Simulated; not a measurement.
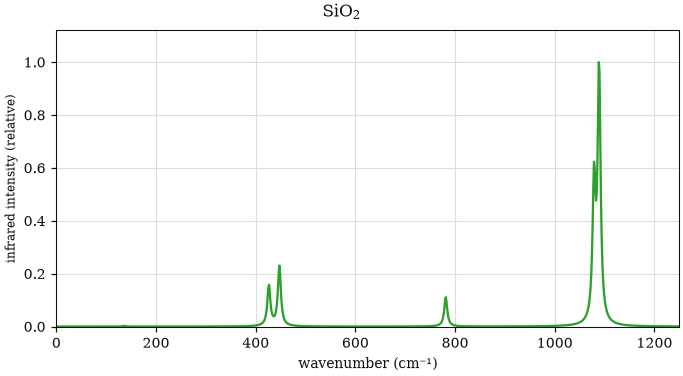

Plotted: infrared spectrum of the zone-centre phonons for SiO₂, space group I-42d (No. 122). Lines are broadened by Lorentzians of 7.1 cm⁻¹ full width; the spectrum is scaled to its strongest line. These are zero-field (TO) frequencies; inactive modes don't show.

Starting cell:
```
CELL_PARAMETERS angstrom
-2.46327 2.46327 3.64208
2.46327 -2.46327 3.64208
2.46327 2.46327 -3.64208
ATOMIC_POSITIONS crystal
Si 0.00000 0.00000 0.00000
Si 0.75000 0.25000 0.50000
O 0.97420 0.62500 0.84920
O 0.37500 0.22420 0.34920
O 0.77580 0.12500 0.15080
O 0.87500 0.02580 0.65080
```

Computed with an electronic-structure code: infrared-active and silent optical phonons at the zone centre of an insulator with atoms at rest in the given cell, intensity summed over the level, zero macroscopic field, imaginary frequencies are negative; PAW. Level: LDA, no spin polarisation.

wave cutoff 420 eV; k mesh 8×8×8; occupations fixed; pressure 0 GPa.

Which are the strongest infrared lines?

Answer. The strongest infrared line is at 1088.9 cm⁻¹, followed by 1078.8 (54 % of it), 447.4 (24 % of it) and 426.3 (16 % of it).

A run of the LDA phonon calculation behind this took 3.8 min of wall time on 2 threads of Intel Xeon Platinum 8259CL (Skylake/Cascade Lake), with a peak memory of 2.1 GiB. The host was shared, so the time is rough. The program was a development build.
